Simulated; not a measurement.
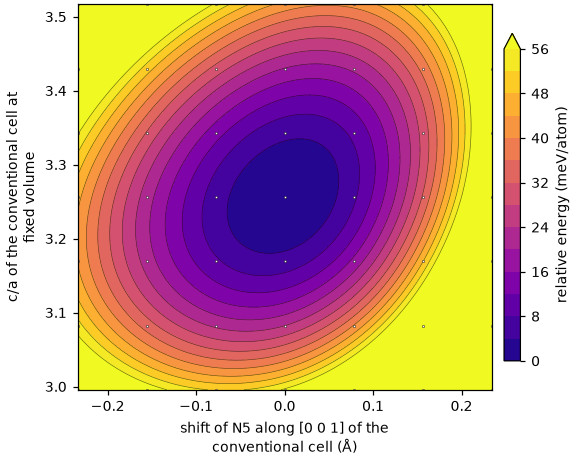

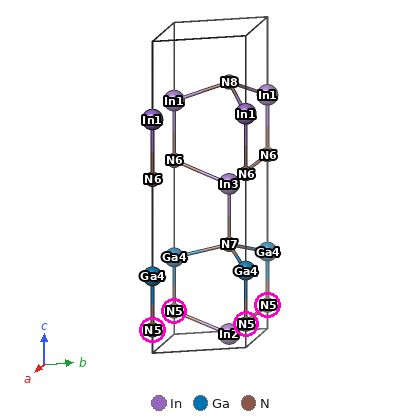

Energy landscape of In₃GaN₄ (P3m1, No. 156; 8 atoms in the cell). The energy is mapped over a free internal coordinate and the cell. Coordinates scanned: (1) shift of N5 along [0 0 1] of the conventional cell, Cartesian (0 0 1), its symmetry partners moved as symmetry demands (measured in the relaxed cell); (2) c/a of the conventional cell at fixed volume. Nothing is relaxed (all other coordinates fixed). The scan uses a 7 × 7 grid. Points are written as (first, second). Energies: meV/atom, counted from the lowest grid point. Theory: DFT PBE, scalar-relativistic, plane waves, PAW. Settings: cutoff 520 eV, k-mesh 15×15×4 in the order of the run's cell vectors, gaussian smearing 0.15 eV, no spin polarisation.

Drawn: filled contours, dots at the grid points, one colour for all values above the top of the scale. Between grid points the surface is interpolated. The second picture is the structure at the lowest point

### Describe this landscape.

The lowest grid point is at (0.000 Å, 3.256). No other kind of well shows on this grid. The highest grid point, (0.234 Å, 2.996), lies 198 meV/atom above the lowest. Round the minimum the valley is somewhat tilted: raising the first coordinate shifts the best value of the second coordinate upwards (coupling k₁₂/√(k₁₁k₂₂) about −0.3).

The values on the grid:

```
second ↓, first →  −0.234  −0.156  −0.078  0.000  0.078  0.156  0.234
            3.517     103      76      55     43     41     54     87
            3.430      76      50      31     20     21     37     74
            3.343      57      32      14      5      9     29     72
            3.256      45      22       6      0      7     32     81
            3.169      44      22       9      6     17     48    104
            3.083      54      34      23     24     40     77    142
            2.996      76      59      52     57     79    123    198
```

The input of one point:

```yaml
crystal:
  lattice:
    - [3.4909507822, 0.0, 0.0]
    - [-1.7454753911, 3.0232520607, 0.0]
    - [0.0, 0.0, 11.367213046]
  atoms:
    - { symbol: In, position: [0.0, 0.0, 0.7495134057] }
    - { symbol: In, position: [0.3333333333, 0.6666666667, 0.0087550243] }
    - { symbol: In, position: [0.3333333333, 0.6666666667, 0.4900978247] }
    - { symbol: Ga, position: [0.0, 0.0, 0.2465822791] }
    - { symbol: "N", position: [0.0, 0.0, 0.0748511254] }
    - { symbol: "N", position: [0.0, 0.0, 0.5577699742] }
    - { symbol: "N", position: [0.3333333333, 0.6666666667, 0.296253527] }
    - { symbol: "N", position: [0.3333333333, 0.6666666667, 0.8169748395] }
basis:
  ecutwfc: 520.0
kpoints:
  mp_grid: { grid: [15, 15, 4] }
hamiltonian:
  xc: pbe
  pseudopotentials: { kind: paw, paw: { folder: soft_1 } }
scf:
  occupations: { method: gaussian, width: 0.15 }
output:
  forces: true
  stress: true
  eigenvalues: true
```

Time for the 49 points that were run: 19 min on 4 threads of Arm Neoverse V1, on a shared host.
